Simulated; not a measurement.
System: TiO.

```
Ti O
1.0
     0.00000    0.00000    2.83156
    -2.61653    0.00000    0.00000
     0.00000   -5.06992    0.00000
Ti O
2 2
Direct
  0.00000 0.50000 0.83333
  0.00000 0.00000 0.33333
  0.50000 0.50000 0.50000
  0.50000 0.00000 0.00000
```

Space group Amm2; changed on purpose from its base cell (normal strain along x -0.0733, normal strain along y +0.0367); computed pressure about 12 GPa in this cell; computed without spin polarisation.

Computed with DFT PBE, scalar-relativistic, plane waves, PAW.

What will maps of the valence pseudo-density and electron localisation function show?

Ti–O (2.10 Å): ρ at the midpoint is about 0.46 e/Å³; the ELF peaks at about 0.80 in the valence shell of O, 0.6 Å from its nucleus, and is about 0.15 at the midpoint: no localised pair shows between them.
The ELF has a maximum of about 0.80 in the space between the atoms, on no atom or two-centre bond.

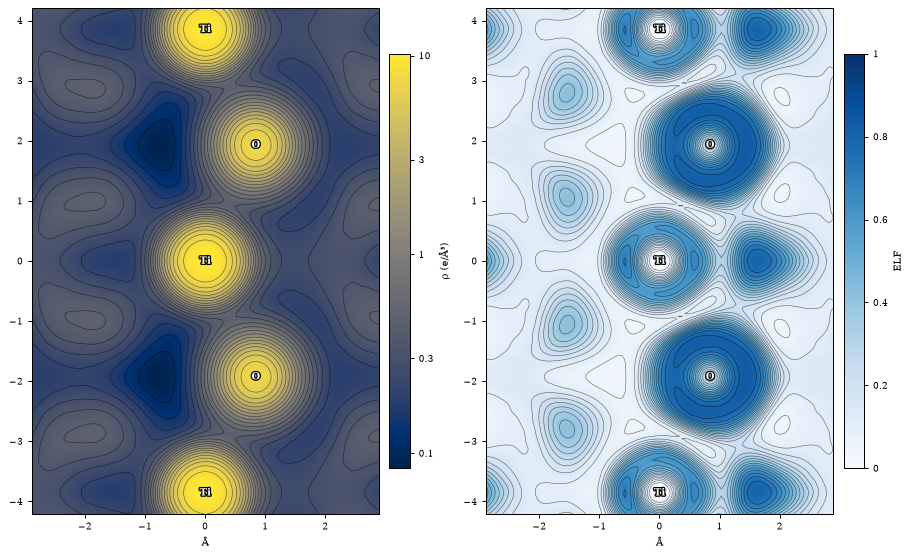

Computed valence pseudo-density and electron localisation function on the (110) plane of the conventional cell, in this order. 

Timing: the PBE single point behind this (2 atoms in its input) took 15 s (wall time) on one thread of Intel Xeon 6975P-C (Granite Rapids), with a peak memory of 0.64 GiB. The host was shared, so the time is rough. The program was a development build.
